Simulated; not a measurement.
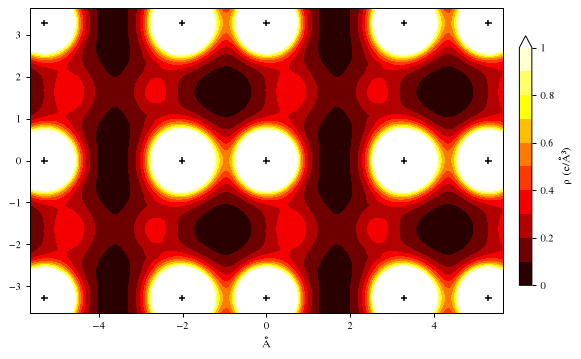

The valence pseudo-density on a plane through atoms (crosses mark nuclei in the plane).

These are results of DFT PBE, scalar-relativistic, plane waves, PAW, not measurements.

Candidates:
A. CdTe, a = 6.62 Å, b = 6.62 Å, c = 6.62 Å, α = 90.00°, β = 90.00°, γ = 90.00°. Space group F-43m; a cell that goes back to a database of computed crystals (as listed there, or changed since), not necessarily the ambient phase.
B. WS2, a = 3.19 Å, b = 3.19 Å, c = 14.87 Å, α = 90.00°, β = 90.00°, γ = 120.00°. Space group P6₃/mmc; a cell that goes back to a database of computed crystals (as listed there, or changed since), not necessarily the ambient phase.
C. ZnO, a = 5.29 Å, b = 6.56 Å, c = 6.56 Å, α = 120.00°, β = 90.00°, γ = 90.00°. Space group P6₃mc; a cell that goes back to a database of computed crystals (as listed there, or changed since), not necessarily the ambient phase.

**Which candidate gave the map?**

Candidate C: ZnO on the (011̄) plane of the calculation cell, which holds Zn and O. Zn–O (2.01 Å): ρ at the midpoint is about 0.58 e/Å³.

Wall time of the runs: PBE cell relaxation (2 runs, 2 to 6 atoms), 5.1 to 12 s each; PBE single point (16 atoms), 15 s. They ran on 4 threads of AMD EPYC (Zen 3) or Intel Xeon at 2.7 GHz. Each time covers all that its run computed. The hosts were shared, and the program was a development build.
